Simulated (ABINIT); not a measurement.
## Hubbard response calculation, with input and output: CoO (part 2 of 2)

Continued. System: CoO (4 atoms in the cell). Method: Kohn-Sham DFT of a periodic cell, LDA, DFT+U, JTH PAW LDA v2.0, spin-polarised (ABINIT 10.8.3); cutoff 598.65 eV, 5×5×2 k-mesh, fermi-dirac of 0.05 eV, collinear spins. The structure derives from a Materials Project entry. The run did not end well.

Geometry of the input (Å; fractional positions):
```
3.1976  0.0000  0.0000
-1.5988  2.7692  0.0000
0.0000  0.0000  5.2287
Co 0.3333  0.6667  0.5034
Co 0.0000  0.0000  0.0035
O  0.3333  0.6667  0.8716
O  0.0000  0.0000  0.3716
```

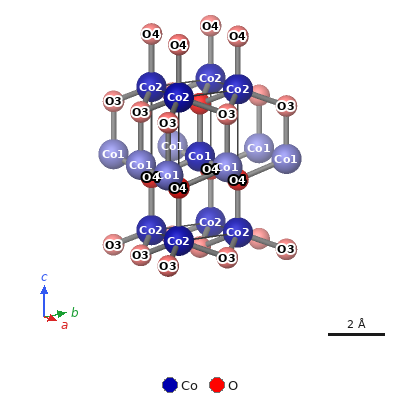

Figure 1. The structure (ball-and-stick view of the cell of the calculation, seen slightly off an axis; neighbours outside the cell are drawn fainter; atoms are numbered from 1 in the order of the input).

The program's output, continued
```
--- !ResultsGS
iteration_state: {dtset: 1, }
comment   : Summary of ground state results
lattice_vectors:
- [  6.0426747,   0.0000000,   0.0000000, ]
- [ -3.0213373,   5.2331098,   0.0000000, ]
- [  0.0000000,   0.0000000,   9.8808293, ]
lattice_lengths: [   6.04267,    6.04267,    9.88083, ]
lattice_angles: [ 90.000,  90.000, 120.000, ] # degrees, (23, 13, 12)
lattice_volume:   3.1245139E+02
convergence: {deltae: -2.464E-03, res2:  1.917E-01, residm:  6.018E-03, diffor: null, }
etotal    :  -3.25139904E+02
entropy   :   0.00000000E+00
fermie    :   2.78901779E-01
cartesian_stress_tensor: # hartree/bohr^3
- [  4.91627948E-04,   3.81812157E-05,  -8.10072785E-06, ]
- [  3.81812157E-05,   5.54196766E-04,  -1.57171892E-05, ]
- [ -8.10072785E-06,  -1.57171892E-05,   3.72190686E-04, ]
pressure_GPa:  -1.3906E+01
xred      :
- [  3.3333E-01,   6.6667E-01,   5.0336E-01, Co]
- [  0.0000E+00,   0.0000E+00,   3.4741E-03, Co]
- [  3.3333E-01,   6.6667E-01,   8.7156E-01,  O]
- [  0.0000E+00,   0.0000E+00,   3.7161E-01,  O]
cartesian_forces: # hartree/bohr
- [ -3.78932865E-03,   1.08750080E-03,   8.95959366E-05, ]
- [ -4.54495357E-03,  -4.10835067E-04,  -3.13661469E-04, ]
- [  5.74571643E-03,  -1.53765904E-04,   6.76845120E-03, ]
- [  2.58856579E-03,  -5.22899833E-04,  -6.54438567E-03, ]
force_length_stats: {min:   3.94331042E-03, max:   8.87968654E-03, mean:   6.11359443E-03, }
...

 Integrated electronic and magnetization densities in atomic spheres:
 ------------------------------------------------------------------------------------------------------------
 Radius=ratsph(iatom), smearing ratsm=  0.0000. Diff(up-dn)=approximate z local magnetic moment.
    Atom    Radius    up_density   dn_density  Total(up+dn)  Diff(up-dn)
    1 Co   2.10903     7.105443     8.297240     15.402683    -1.191797
    2 Co   2.10903     7.630056     7.827882     15.457938    -0.197826
    3  O   1.41465     2.233497     2.256120      4.489617    -0.022623
    4  O   1.41465     2.207457     2.283348      4.490805    -0.075891
 ------------------------------------------------------------------------------------------------------------
  Sum:                19.176453    20.664589     39.841043    -1.488136
 Total magnetization (from the atomic spheres):               -1.488136
 Total magnetization (exact up - dn):                         -1.556010

 ---------- DFT+U DATA ---------------------------------------------------

 ====== For Atom     1, occupations for correlated orbitals. lpawu =   2

 Atom   1. Occ. for lpawu and for spin  1 =   2.85283
 Atom   1. Occ. for lpawu and for spin  2 =   4.03284
 => On atom   1,  local Mag. for lpawu is        1.180003

 == Occupation matrix for correlated orbitals:

 Occupation matrix for spin  1
     0.49096    0.04920    0.12880    0.27398   -0.08097
     0.04920    0.68172    0.14032   -0.02626    0.25981
     0.12880    0.14032    0.55739   -0.14382   -0.14603
     0.27398   -0.02626   -0.14382    0.64714    0.04744
    -0.08097    0.25981   -0.14603    0.04744    0.47563

 Occupation matrix for spin  2
     0.86857   -0.04207   -0.11513    0.03890    0.04175
    -0.04207    0.85521   -0.11895    0.03243    0.04606
    -0.11513   -0.11895    0.58375    0.10235    0.12614
     0.03890    0.03243    0.10235    0.86842   -0.04078
     0.04175    0.04606    0.12614   -0.04078    0.85689

 ====== For Atom     2, occupations for correlated orbitals. lpawu =   2

 Atom   2. Occ. for lpawu and for spin  1 =   3.37662
 Atom   2. Occ. for lpawu and for spin  2 =   3.57121
 => On atom   2,  local Mag. for lpawu is        0.194590

 == Occupation matrix for correlated orbitals:

 Occupation matrix for spin  1
     0.58319   -0.00608    0.16363   -0.17622    0.01894
    -0.00608    0.76943   -0.12646   -0.00397   -0.16367
     0.16363   -0.12646    0.62229    0.10789   -0.18054
    -0.17622   -0.00397    0.10789    0.77476    0.00756
     0.01894   -0.16367   -0.18054    0.00756    0.62695

 Occupation matrix for spin  2
     0.77300    0.02087   -0.14345   -0.10914    0.01159
     0.02087    0.79004    0.15222    0.03600   -0.11452
    -0.14345    0.15222    0.49873   -0.14691    0.17293
    -0.10914    0.03600   -0.14691    0.77031    0.01847
     0.01159   -0.11452    0.17293    0.01847    0.73913

================================================================================

 ----iterations are completed or convergence reached----

 Mean square residual over all n,k,spin=   49.390E-05; max=  60.177E-04
 reduced coordinates (array xred) for    4 atoms
       0.333333333333      0.666666666667      0.503362410000
       0.000000000000      0.000000000000      0.003474140000
       0.333333333333      0.666666666667      0.871555600000
       0.000000000000      0.000000000000      0.371608850000
 rms dE/dt=  3.1970E-02; max dE/dt=  6.5177E-02; dE/dt below (all hartree)
    1       0.022509629717     -0.017576633995     -0.000372378895
    2       0.027075625261     -0.012018675636      0.003612138708
    3      -0.035107545997      0.017727638837     -0.066365007939
    4      -0.016029911669      0.010120540054      0.065176861182

 cartesian coordinates (angstrom) at end:
    1     -0.00000000001764     1.84616162959700     2.63193591903807
    2      0.00000000000000     0.00000000000000     0.01816526953963
    3     -0.00000000001764     1.84616162959700     4.55711122544645
    4      0.00000000000000     0.00000000000000     1.94303480100437

 cartesian forces (hartree/bohr) at end:
    1     -0.00378932865499     0.00108750080486     0.00008959593660
    2     -0.00454495356809    -0.00041083506744    -0.00031366146891
    3      0.00574571643452    -0.00015376590405     0.00676845120199
    4      0.00258856578856    -0.00052289983337    -0.00654438566967
 frms,max,avg= 3.7095079E-03 6.7684512E-03   6.422E-05  1.205E-04 -5.191E-05 h/b

 cartesian forces (eV/Angstrom) at end:
    1     -0.19485511391908     0.05592153980617     0.00460720830050
    2     -0.23371090921363    -0.02112598857410    -0.01612912123017
    3      0.29545661839628    -0.00790696069916     0.34804775465475
    4      0.13310940473643    -0.02688859053291    -0.33652584172508
 frms,max,avg= 1.9075056E-01 3.4804775E-01   3.302E-03  6.199E-03 -2.669E-03 e/A
 length scales=  6.042674698800  6.042674698900  9.880829337100 bohr
              =  3.197645741336  3.197645741389  5.228709706468 angstroms
 Fermi (or HOMO) energy (hartree) =   0.27890   Average Vxc (hartree)=  -0.41313
 Magnetization (Bohr magneton)=  1.55601291E+00
 Total spin up =  2.22219935E+01   Total spin down =  2.37780065E+01
 Eigenvalues (hartree) for nkpt=  26  k points, SPIN UP:
 kpt#   1, nband= 29, wtk=  0.02000, kpt=  0.0000  0.0000  0.0000 (reduced coord)
  -3.17018   -3.15296   -1.84646   -1.84135   -1.82949   -1.82348   -1.82299   -1.80913
  -0.44128   -0.41429    0.02658    0.06837    0.08152    0.08282    0.09781    0.10236
   0.21677    0.21688    0.23531    0.23921    0.24226    0.29236    0.29954    0.31340
   0.34433    0.35954    0.36724    0.48737    0.54891
      occupation numbers for kpt#   1
   1.00000    1.00000    1.00000    1.00000    1.00000    1.00000    1.00000    1.00000
   1.00000    1.00000    1.00000    1.00000    1.00000    1.00000    1.00000    1.00000
   1.00000    1.00000    1.00000    1.00000    1.00000    0.00066    0.00001    0.00000
   0.00000    0.00000    0.00000    0.00000    0.00000
 prteigrs : prtvol=0 or 1, do not print more k-points.

 Eigenvalues (hartree) for nkpt=  26  k points, SPIN DOWN:
 kpt#   1, nband= 29, wtk=  0.02000, kpt=  0.0000  0.0000  0.0000 (reduced coord)
  -3.19938   -3.17668   -1.87858   -1.86029   -1.85781   -1.85469   -1.84254   -1.83303
  -0.44368   -0.41797    0.02473    0.06305    0.06359    0.06788    0.07772    0.08454
   0.19726    0.19784    0.21772    0.22250    0.23042    0.26897    0.27100    0.28992
   0.31153    0.32108    0.33886    0.48432    0.54467
      occupation numbers for kpt#   1
   1.00000    1.00000    1.00000    1.00000    1.00000    1.00000    1.00000    1.00000
   1.00000    1.00000    1.00000    1.00000    1.00000    1.00000    1.00000    1.00000
   1.00000    1.00000    1.00000    1.00000    1.00000    0.99552    0.98661    0.00248
   0.00000    0.00000    0.00000    0.00000    0.00000
 prteigrs : prtvol=0 or 1, do not print more k-points.

--- !EnergyTerms
iteration_state     : {dtset: 1, }
comment             : Components of total free energy in Hartree
kinetic             :  3.84883905566259E+01
hartree             :  9.92152535097084E+01
xc                  : -1.18333545966308E+01
Ewald energy        : -1.93239578125515E+02
psp_core            :  5.63688082394761E+00
local_psp           : -3.16322902329045E+02
PAW spherical_terms :  5.29262403700739E+01
internal            : -3.25129069790835E+02
'-kT*entropy'       : -1.02143377986942E-03
total_energy        : -3.25130091224615E+02
total_energy_eV     : -8.84724049250404E+03
...

--- !EnergyTermsDC
iteration_state     : {dtset: 1, }
comment             : '"Double-counting" decomposition of free energy'
band_energy         : -3.24341983742900E+01
Ewald energy        : -1.93239578125515E+02
psp_core            :  5.63688082394761E+00
xc_dc               : -9.55554038330149E+01
PAW spherical_terms : -9.54658277297016E+00
internal            : -3.25138882281842E+02
'-kT*entropy'       : -1.02143377986942E-03
total_energy_dc     : -3.25139903715622E+02
total_energy_dc_eV  : -8.84750750398687E+03
...

--- !EnergyTermsWithPAWCore
iteration_state     : {dtset: 1, }
comment             : 'Components of total free energy, including PAW core contributions'
Total energy        : -2.93163556934456E+03
Total energy DC     : -2.93164538183557E+03
Total energy (eV)   : -7.97738678098913E+04
Total energy DC (eV): -7.97741348213741E+04
...

 Cartesian components of stress tensor (hartree/bohr^3)
  sigma(1 1)=  4.91627948E-04  sigma(3 2)= -1.57171892E-05
  sigma(2 2)=  5.54196766E-04  sigma(3 1)= -8.10072785E-06
  sigma(3 3)=  3.72190686E-04  sigma(2 1)=  3.81812157E-05

-Cartesian components of stress tensor (GPa)         [Pressure= -1.3906E+01 GPa]
- sigma(1 1)=  1.44641936E+01  sigma(3 2)= -4.62415672E-01
- sigma(2 2)=  1.63050318E+01  sigma(3 1)= -2.38331642E-01
- sigma(3 3)=  1.09502280E+01  sigma(2 1)=  1.12333015E+00

== END DATASET(S) ==============================================================
================================================================================

 -outvars: echo values of variables after computation  --------
            acell      6.0426746988E+00  6.0426746989E+00  9.8808293371E+00 Bohr
           etotal     -3.2513990372E+02
            fcart     -3.7893286550E-03  1.0875008049E-03  8.9595936598E-05
                      -4.5449535681E-03 -4.1083506744E-04 -3.1366146891E-04
                       5.7457164345E-03 -1.5376590405E-04  6.7684512020E-03
                       2.5885657886E-03 -5.2289983337E-04 -6.5443856697E-03
            rprim      1.0000000000E+00  0.0000000000E+00  0.0000000000E+00
                      -5.0000000000E-01  8.6602540380E-01  0.0000000000E+00
                       0.0000000000E+00  0.0000000000E+00  1.0000000000E+00
           strten      4.9162794788E-04  5.5419676604E-04  3.7219068593E-04
                      -1.5717189234E-05 -8.1007278456E-06  3.8181215683E-05
           xangst     -1.7639280142E-11  1.8461616296E+00  2.6319359190E+00
                       0.0000000000E+00  0.0000000000E+00  1.8165269540E-02
                      -1.7639280142E-11  1.8461616296E+00  4.5571112254E+00
                       0.0000000000E+00  0.0000000000E+00  1.9430348010E+00
             xred      3.3333333333E-01  6.6666666667E-01  5.0336241000E-01
                       0.0000000000E+00  0.0000000000E+00  3.4741400000E-03
                       3.3333333333E-01  6.6666666667E-01  8.7155560000E-01
                       0.0000000000E+00  0.0000000000E+00  3.7160885000E-01
 Calculation completed.
```

Outcome

- outcome: not converged
- space group (tolerance 0.01 Å): P6₃mc (186)
- electrons treated: 46
- free energy: −8847.5075 eV
- Fermi energy of the self-consistent step: 7.589 eV
- gap on the k-point mesh: none (metallic)
- net moment of the cell: −1.56 μB
- pressure: −13.91 GPa
- largest force (length of the vector): 0.457 eV/Å

The run did not converge. Its last values aren't those of a finished run. Notes on the run: was not enough SCF cycles. Points of doubt noted for this run: cutoff too low for stress.

Hardware used: one thread of Arm Neoverse V1. The host was shared with other jobs.
